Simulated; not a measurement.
## MgAl8P8: single-point calculation

- system: MgAl8P8 (slab, 17 atoms in the cell)
- method: DFT, PBE, plane waves, PAW, PAW set soft_1, no spin polarisation

The structure derives from an entry of the Crystallography Open Database. Some settings of this run were made unusual or wrong on purpose.

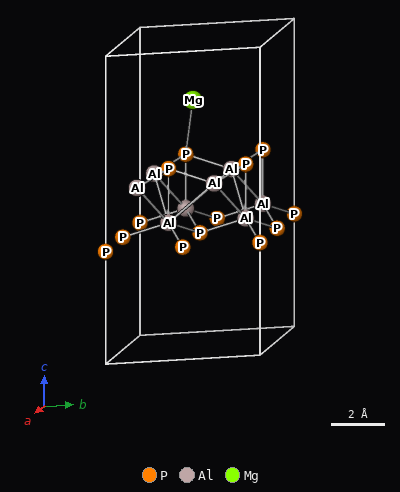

**Figure 1.** The input geometry (ball-and-stick view of the cell of the calculation, with the vacuum cut short, seen slightly off an axis). An atom can appear more than once, as a periodic image.

### Outcome

| quantity | value |
| --- | --- |
| outcome | converged |
| electrons treated | 74 |
| free energy | −12220.1812 eV |
| Fermi energy | 2.267 eV |
| gap on the k-point mesh | none (metallic) |
| largest force (length of the vector) | 12.219 eV/Å |
| hardware | 1 thread of Arm Neoverse V1, 24 GiB of memory available, shared host |
| wall time | 86 s |
| peak memory | 0.68 GiB |

### Diagnosis

This input holds a deliberate fault: a lattice far too small (`crystal.lattice`). The atoms are squeezed together and the pressure is enormous. The run converged all the same; its numbers are those of the faulty input and shouldn't be used. Notes on the run: the density in the vacuum is higher than it should be, so vacuum levels may be off.

### The input
```yaml
crystal:
  lattice:
    - [6.22991707, 0.0, 0.0]
    - [-3.11495854, 5.39526645, 0.0]
    - [0.0, 0.0, 15.15256979]
  atoms:
    - { symbol: P, position: [0.0, 0.0, 0.2111853002] }
    - { symbol: P, position: [0.0, 0.5, 0.2111853002] }
    - { symbol: P, position: [0.5, 0.0, 0.2111853002] }
    - { symbol: P, position: [0.5, 0.5, 0.2111853002] }
    - { symbol: Al, position: [0.1666666667, 0.3333333334, 0.2531477038] }
    - { symbol: Al, position: [0.1666666667, 0.8333333334, 0.2531477038] }
    - { symbol: Al, position: [0.6666666667, 0.3333333334, 0.2531477038] }
    - { symbol: Al, position: [0.6666666667, 0.8333333333, 0.2531477038] }
    - { symbol: P, position: [0.1666666667, 0.3333333334, 0.392842262] }
    - { symbol: P, position: [0.1666666667, 0.8333333334, 0.392842262] }
    - { symbol: P, position: [0.6666666667, 0.3333333334, 0.392842262] }
    - { symbol: P, position: [0.6666666667, 0.8333333333, 0.392842262] }
    - { symbol: Al, position: [0.3333333333, 0.1666666667, 0.3592873239] }
    - { symbol: Al, position: [0.3333333333, 0.6666666667, 0.3592873239] }
    - { symbol: Al, position: [0.8333333333, 0.1666666667, 0.3592873239] }
    - { symbol: Al, position: [0.8333333333, 0.6666666667, 0.3592873239] }
    - { symbol: Mg, position: [0.3333333333, 0.4166666666, 0.5433386427] }
basis:
  ecutwfc: 420
kpoints:
  mp_grid: { grid: [6, 6, 1] }
hamiltonian:
  xc: pbe
  pseudopotentials: { kind: paw, paw: { folder: soft_1 } }
scf:
  occupations: { method: gaussian, width: 0.05 }
  max_iter: 80
output:
  forces: true
  eigenvalues: true
efield:
  axis: 3
  dipole_correction: true
  ramp_width: 0.04
```

Launch command:
```bash
dft run input.yaml --threads 1 --pin off --max-ram 3072MiB --backend cpu --events-out ev --progress --plain --runs-dir out
```

### Output
```
Engine: dft, aarch64-unknown-linux-gnu
Pseudopotentials: kind: paw
Pseudopotential: P, paw, valence charge 5, recommended cutoff 420 eV (normal), [file]
Pseudopotential: Al, paw, valence charge 3, recommended cutoff 420 eV (normal), [file]
Pseudopotential: Mg, paw, valence charge 10, recommended cutoff 420 eV (normal), [file]
Functional definition: PBE
  parameter kappa = 0.804
  parameter beta = 0.06672455060314922
  exchange = pbe_x(kappa = kappa, mu = beta*pi^2/3)
  correlation = pbe_c(beta = beta)
Crystal: 17 atoms, lattice volume = 509.309 Å³
Basis set: ecut = 420 eV, 9999 PW (Γ), exchange–correlation on 90×90×216 points (8 copies of the dense FFT grid, shifted against one another)
Bands: 54, of which v1, the nominal top of the filled ones, is band 37 counted from 1 (36 counted from 0)
Symmetry: 2 space group operations
Space group: Cm (ITA 8), of the structure as read, at distance tolerance 8.0e-5 Å
k-points: 13 of 36 (time reversal used)
Non-local potential: P, projectors of the file, l = 0: 2, l = 1: 2, l = 2: 1
Non-local potential: Al, projectors of the file, l = 0: 2, l = 1: 2, l = 2: 1
Non-local potential: Mg, projectors of the file, l = 0: 3, l = 1: 2, l = 2: 1
PAW form: soft (Blöchl's): semilocal exchange-correlation on the pseudo side does not see the compensation charge
PAW one-centre angular grid: P, 110 points (default); XC on 64 Gauss nodes
PAW one-centre angular grid: Al, 110 points (default); XC on 64 Gauss nodes
PAW one-centre angular grid: Mg, 110 points (default); XC on 64 Gauss nodes
Initial density: superposition of atomic densities (neutral atoms: chi_scale 0, normalization atom)
Initial wavefunctions: pseudopotential atomic-orbital guess
Functional: x = pbe(κ = 0.804, μ = 0.2195149727645171), c = pbe(β = 0.06672455060314922)
SCF iter   1: F=—  HF=-12239.487121 eV  |F-HF|=—  |Δ(HF+E_count)|=         —  Δρ=5.99e-2  dr2=6.90e1  ethr=3.10e-3  p=0.000 e·Å  D=1.57e-5 V/Å  ΔV_dip=-0.00 eV  dr2_dipole=9.62e0  V_vac-E_F(+/−)=8.47/8.47 eV  ⟨swp⟩=12.1  Hψ=5434  notcnv=0  defer=44
efield: sawtooth ramp at fractional position 0.8573 (placed from the atoms, in the widest stretch of the axis that holds none; the zero of the levels goes with the place), width 0.0400; the density the first Hamiltonian is built on has a dipole p = 0.000 e·Å; the dipole correction subtracts the counter field D = 1.57e-5 V/Å, which shifts the + side's vacuum level by -0.00 eV against the − side's; the planar-averaged density in the ramp window peaks in size at 1.8e-4 e/Å³
preconditioner: auto → LDOS  [metal: Δε(μ)=0.025 eV  Ē_g=10.858 eV  σ=0.050 eV  W_gap=0.28  n_scr=50 (ndim 8)  ℏωp=13.4 eV  f_vac=0.459  D(μ)=8.06/eV (n_scr^D=38)  β→1.0]
SCF iter   2: F=—  HF=-12373.529045 eV  |F-HF|=—  |Δ(HF+E_count)|=    1.34e2  Δρ=1.49e-1  dr2=3.62e3  ethr=3.10e-3  p=3.044 e·Å  D=1.08e0 V/Å  ΔV_dip=-16.39 eV  dr2_dipole=3.82e3  V_vac-E_F(+/−)=-8.64/7.75 eV  ⟨swp⟩=24.9  Hψ=13085  notcnv=0  defer=136  recentre
SCF iter   3: F=—  HF=-12232.544448 eV  |F-HF|=—  |Δ(HF+E_count)|=    1.41e2  Δρ=4.59e-2  dr2=4.61e1  ethr=3.10e-3  p=-0.054 e·Å  D=-1.91e-2 V/Å  ΔV_dip=0.29 eV  dr2_dipole=1.00e1  V_vac-E_F(+/−)=7.91/7.59 eV  ⟨swp⟩=15.5  Hψ=7289  notcnv=0  defer=132
SCF iter   4: F=—  HF=-12225.512450 eV  |F-HF|=—  |Δ(HF+E_count)|=    7.03e0  Δρ=2.98e-2  dr2=2.44e1  ethr=3.10e-3  p=-0.533 e·Å  D=-1.89e-1 V/Å  ΔV_dip=2.87 eV  dr2_dipole=9.70e0  V_vac-E_F(+/−)=9.03/6.23 eV  ⟨swp⟩=8.2  Hψ=1932  notcnv=0  defer=131
SCF iter   5: F=—  HF=-12221.870212 eV  |F-HF|=—  |Δ(HF+E_count)|=    3.64e0  Δρ=1.22e-2  dr2=3.70e0  ethr=3.10e-3  p=-1.153 e·Å  D=-4.10e-1 V/Å  ΔV_dip=6.21 eV  dr2_dipole=3.08e-1  V_vac-E_F(+/−)=10.85/4.91 eV  ⟨swp⟩=9.6  Hψ=2344  notcnv=0  defer=133
SCF iter   6: F=—  HF=-12220.921164 eV  |F-HF|=—  |Δ(HF+E_count)|=   9.49e-1  Δρ=6.74e-3  dr2=1.22e0  ethr=3.10e-3  p=-0.769 e·Å  D=-2.73e-1 V/Å  ΔV_dip=4.14 eV  dr2_dipole=8.92e-1  V_vac-E_F(+/−)=8.85/4.89 eV  ⟨swp⟩=3.0  Hψ=967  notcnv=0  defer=128
SCF iter   7: F=—  HF=-12220.410251 eV  |F-HF|=—  |Δ(HF+E_count)|=   5.11e-1  Δρ=3.45e-3  dr2=4.54e-1  ethr=1.65e-3  p=-0.417 e·Å  D=-1.48e-1 V/Å  ΔV_dip=2.25 eV  dr2_dipole=3.93e-1  V_vac-E_F(+/−)=6.97/4.83 eV  ⟨swp⟩=7.2  Hψ=1273  notcnv=0  defer=121
SCF iter   8: F=—  HF=-12220.253513 eV  |F-HF|=—  |Δ(HF+E_count)|=   1.57e-1  Δρ=2.24e-3  dr2=1.84e-1  ethr=6.14e-4  p=-0.215 e·Å  D=-7.62e-2 V/Å  ΔV_dip=1.16 eV  dr2_dipole=8.98e-2  V_vac-E_F(+/−)=5.96/4.88 eV  ⟨swp⟩=5.2  Hψ=1027  notcnv=0  defer=123
SCF iter   9: F=—  HF=-12220.187693 eV  |F-HF|=—  |Δ(HF+E_count)|=   6.58e-2  Δρ=1.84e-3  dr2=1.42e-1  ethr=2.49e-4  p=0.034 e·Å  D=1.21e-2 V/Å  ΔV_dip=-0.18 eV  dr2_dipole=2.01e-2  V_vac-E_F(+/−)=4.68/4.90 eV  ⟨swp⟩=6.0  Hψ=1314  notcnv=0  defer=134
SCF iter  10: F=—  HF=-12220.182849 eV  |F-HF|=—  |Δ(HF+E_count)|=   4.84e-3  Δρ=8.92e-4  dr2=4.26e-2  ethr=1.92e-4  p=0.141 e·Å  D=5.00e-2 V/Å  ΔV_dip=-0.76 eV  dr2_dipole=1.89e-2  V_vac-E_F(+/−)=4.11/4.87 eV  ⟨swp⟩=3.8  Hψ=916  notcnv=0  defer=125
SCF iter  11: F=—  HF=-12220.180987 eV  |F-HF|=—  |Δ(HF+E_count)|=   1.86e-3  Δρ=3.36e-4  dr2=3.18e-3  ethr=5.75e-5  p=0.141 e·Å  D=5.01e-2 V/Å  ΔV_dip=-0.76 eV  dr2_dipole=1.20e-3  V_vac-E_F(+/−)=4.09/4.85 eV  ⟨swp⟩=2.3  Hψ=629  notcnv=0  defer=124
SCF iter  12: F=—  HF=-12220.181095 eV  |F-HF|=—  |Δ(HF+E_count)|=   1.08e-4  Δρ=1.20e-4  dr2=1.94e-4  ethr=4.30e-6  p=0.141 e·Å  D=5.02e-2 V/Å  ΔV_dip=-0.76 eV  dr2_dipole=4.37e-6  V_vac-E_F(+/−)=4.08/4.84 eV  ⟨swp⟩=2.8  Hψ=1051  notcnv=0  defer=124
SCF iter  13: F=—  HF=-12220.181112 eV  |F-HF|=—  |Δ(HF+E_count)|=   1.69e-5  Δρ=6.48e-5  dr2=1.01e-4  ethr=2.62e-7  p=0.141 e·Å  D=5.01e-2 V/Å  ΔV_dip=-0.76 eV  dr2_dipole=1.80e-5  V_vac-E_F(+/−)=4.09/4.85 eV  ⟨swp⟩=3.7  Hψ=1443  notcnv=0  defer=123
SCF iter  14: F=—  HF=-12220.181102 eV  |F-HF|=—  |Δ(HF+E_count)|=   1.01e-5  Δρ=2.84e-5  dr2=2.39e-5  ethr=1.36e-7  p=0.141 e·Å  D=5.00e-2 V/Å  ΔV_dip=-0.76 eV  dr2_dipole=8.65e-6  V_vac-E_F(+/−)=4.09/4.85 eV  ⟨swp⟩=2.6  Hψ=864  notcnv=0  defer=123
SCF iter  15: F=—  HF=-12220.181236 eV  |F-HF|=—  |Δ(HF+E_count)|=   1.34e-4  Δρ=1.24e-5  dr2=4.26e-6  ethr=3.22e-8  p=0.141 e·Å  D=5.00e-2 V/Å  ΔV_dip=-0.76 eV  dr2_dipole=1.54e-6  V_vac-E_F(+/−)=4.09/4.85 eV  ⟨swp⟩=2.7  Hψ=1019  notcnv=0  defer=122
SCF iter  16: F=—  HF=-12220.181236 eV  |F-HF|=—  |Δ(HF+E_count)|=   1.45e-7  Δρ=5.16e-6  dr2=2.81e-7  ethr=5.76e-9  p=0.141 e·Å  D=5.00e-2 V/Å  ΔV_dip=-0.76 eV  dr2_dipole=1.53e-8  V_vac-E_F(+/−)=4.09/4.85 eV  ⟨swp⟩=2.7  Hψ=1005  notcnv=0  defer=122
SCF iter  17: F=—  HF=-12220.181236 eV  |F-HF|=—  |Δ(HF+E_count)|=   2.13e-8  Δρ=2.55e-6  dr2=1.05e-7  ethr=1.35e-10  p=0.141 e·Å  D=5.00e-2 V/Å  ΔV_dip=-0.76 eV  dr2_dipole=4.50e-9  V_vac-E_F(+/−)=4.09/4.85 eV  ⟨swp⟩=35.9  Hψ=8238  notcnv=0
SCF iter  18: F=-12220.181236 eV  HF=-12220.181236 eV  |F-HF|=3.66e-8  |Δ(HF+E_count)|=   3.74e-9  Δρ=1.29e-6  dr2=3.57e-8  ethr=1.35e-10  p=0.141 e·Å  D=4.99e-2 V/Å  ΔV_dip=-0.76 eV  dr2_dipole=1.04e-8  V_vac-E_F(+/−)=4.09/4.85 eV  ⟨swp⟩=7.5  Hψ=2828  notcnv=0
WARN: efield: at this solve's end the planar-averaged density reaches 1.07e-4 e/Å³ inside the ramp window [0.7913, 0.9633] (bound 1e-5 e/Å³); the window's nearer edge stands 3.76 Å from this solve's nearest atom along the axis. Its work functions, free energy, forces, stress, dipole, levels and responses can be off, and this figure does not tell by how much. The cell may have no vacuum along `efield.axis`. A short vacuum, a low `basis.ecutwfc` or `basis.ecutrho_ratio` and negative occupations (`scf.occupations.method`) can put density there. See the manual's quickstart, § The vacuum guard
SCF 1 converged in 18 iterations: F = -12220.181236 eV  dr2 = 3.57e-8
  greatest PAW one-centre occupation: 1.000 electrons in one spin orbital (limit 2), on the Mg atom at site 16 (counted from 0), in its partial waves of l = 0
```

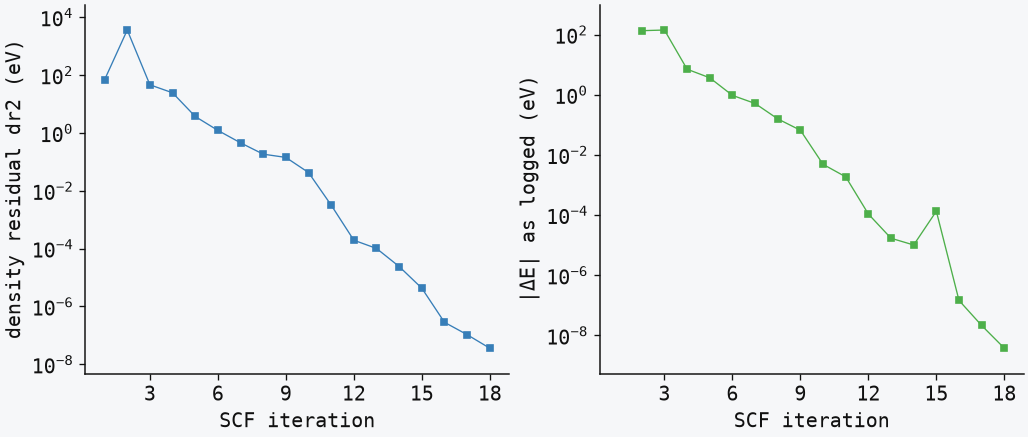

**Figure 2.** Convergence of the self-consistent field: density residual dr2 and size of the energy change against the SCF iteration. The residual comes down, with one marked jump up, by a factor of about 50, at step 2.

```
SCF converged after 18 iterations
Free energy (F): -12220.181236 eV
Harris-Foulkes:  -12220.181236 eV  (|F-HF|=3.66e-8)
Internal energy: -12220.167765 eV  (E = F + TS)
E sigma→0 (E₀):  -12220.174500 eV
Entropy (-TS):   -0.013471 eV (-0.792 meV/atom)
Fermi energy:    2.266889 eV
Dipole field:    D = 0.050034 V/Å  (p = 0.140828 e·Å, saw-weighted, corrected)
Work function:   Φ+ = 4.0861 eV (in doubt: plateau slope 1.6e-2 eV/Å)   Φ− = 4.8461 eV
Levels:          The Fermi level and band energies are counted from a zero that moves with the ramp; work functions are not
Vacuum region:   at the solve's end the planar-averaged density reaches 1.07e-4 e/Å³ inside the ramp window [0.7913, 0.9633] (bound 1e-5 e/Å³)
--- Per-component energies (eV) ---
  E_band       = -676.069096
  E_kinetic    = 1002.499352
  E_local      = -16209.288140  (includes V_loc(G=0)·N_el)
  E_nonlocal   = 615.316057
  E_hartree    = 7459.312845
  E_xc         = -983.662846
  E_vxc        = -846.515599  (∫ρ·V_xc dr)
  E_paw        = -8551.530711  (= ΣΔE_a)
  E_vpaw       = -159.008991  (= ΣTr[D̂ρ^β])
  E_aug_tail   = -0.000175  (compensation charges beyond the density's cutoff)
  E_efield     = 0.003523  (sawtooth field / dipole correction)
  E_vefield    = 2.322609  (∫n·V_field dr)
  E_ewald      = 4447.182330
  E_smearing   = -0.013471  (= −TS)
  E_closure    = -0.000000  (closes the sum)
  Σ components = -12220.181236   (vs F -12220.181236, Δ=0.00e0)
--- Forces (eV/Å), atoms counted from 1 ---
  atom   1  P      0.02230163     0.00652261    -8.57214430
  atom   2  P      0.01679956     0.01605247    -8.57214430
  atom   3  P     -0.01106613    -0.00638903    -8.70469951
  atom   4  P     -0.05555349    -0.03207382    -8.57369516
  atom   5  Al    -0.00315210    -0.00181986     1.29229803
  atom   6  Al     0.06284257     0.03628217     1.70996107
  atom   7  Al    -0.00459273    -0.08489520     1.63888663
  atom   8  Al    -0.07581777     0.03847018     1.63888663
  atom   9  P     -0.52852152    -0.30514204    11.08121820
  atom  10  P      0.02677220     0.01545694    12.11092412
  atom  11  P     -0.00776230    -0.00910590    12.21933438
  atom  12  P     -0.01176709    -0.00216940    12.21933438
  atom  13  Al     0.28578049    -0.27909477    -5.30263540
  atom  14  Al    -0.09881292     0.38704055    -5.30263540
  atom  15  Al    -0.23875984    -0.13784806    -5.05656546
  atom  16  Al     0.07344790     0.04240517    -5.03473912
  atom  17  Mg     0.54785102     0.31630193     1.20812093
  max |Σ_I F_I| component: 2.94e-4 eV/Å
--- Band table (eV; the first three rows and the last of 13) ---
  k-point 0: bands = ["-74.2619", "-41.0358", "-41.0328", "-41.0061", "-14.4263", "-11.5367", "-11.0907", "-10.9053", "-10.8669", "-9.4704", "-9.4621", "-9.4297", "-6.8431", "-6.7621", "-6.7264", "-5.6631", "-5.5783", "-5.5281", "-5.3694", "-2.4186", "-1.8301", "-1.8257", "-1.7591", "-1.7408", "-1.6914", "-0.9234", "-0.4632", "-0.3726", "-0.2952", "0.3728", "0.3774", "0.4207", "0.4866", "0.4960", "1.7485", "1.9207", "1.9223", "1.9323", "1.9351", "2.0365", "3.9938", "4.0586", "4.1722", "5.3245", "5.3389", "5.4167", "5.8340", "6.0722", "6.2936", "6.3031", "6.3768", "6.3960", "6.4685", "7.0327"]
  k-point 1: bands = ["-74.2619", "-41.0358", "-41.0328", "-41.0061", "-14.2998", "-11.5919", "-11.3861", "-11.1134", "-10.9933", "-9.3915", "-9.3218", "-9.3064", "-6.7699", "-6.6989", "-6.6203", "-5.4491", "-5.2543", "-5.1833", "-4.8065", "-2.7611", "-2.5189", "-2.4580", "-2.0760", "-1.8879", "-1.6389", "-1.0331", "-0.3796", "-0.3352", "-0.1326", "0.0055", "0.0617", "0.1401", "0.1948", "0.5001", "1.3501", "1.8390", "1.9347", "2.2065", "2.5697", "2.6237", "3.8159", "4.2820", "4.3871", "5.2009", "5.5047", "5.5931", "5.8591", "6.1062", "6.2666", "6.4349", "6.6678", "6.8128", "6.8908", "6.9140"]
  k-point 2: bands = ["-74.2619", "-41.0358", "-41.0328", "-41.0061", "-13.9245", "-12.4865", "-11.3171", "-11.1788", "-11.0347", "-9.8384", "-9.1589", "-9.1289", "-6.3705", "-6.2759", "-5.5808", "-5.0699", "-4.7879", "-4.7465", "-3.8549", "-3.5771", "-3.4645", "-2.9840", "-2.3231", "-2.1627", "-2.1025", "-1.4320", "-1.4159", "-1.3582", "-0.3941", "-0.3599", "0.0224", "0.3233", "0.4747", "0.5270", "0.7427", "1.5338", "2.1359", "3.0145", "3.1473", "3.2606", "3.8522", "4.6549", "4.8686", "5.0412", "5.2110", "5.7322", "5.8411", "6.0282", "6.2779", "6.4366", "6.6192", "6.8226", "7.2054", "7.2808"]
  k-point 12: bands = ["-74.2619", "-41.0358", "-41.0328", "-41.0061", "-13.3579", "-13.2590", "-11.3586", "-11.2731", "-10.5359", "-10.4632", "-9.0916", "-9.0793", "-5.7537", "-5.6472", "-5.2898", "-5.1560", "-4.6698", "-4.3487", "-3.8465", "-3.8079", "-3.4276", "-3.4184", "-2.4331", "-2.4130", "-2.1979", "-1.9797", "-1.5996", "-1.5803", "-0.9719", "-0.8760", "-0.1282", "0.1836", "0.7492", "0.7525", "1.0851", "1.1411", "2.2345", "3.2100", "3.4132", "3.9231", "4.0278", "4.2654", "4.6186", "4.8915", "5.0464", "5.2328", "6.2356", "6.2606", "6.7819", "7.0497", "7.0649", "7.0982", "7.2126", "7.2897"]
```
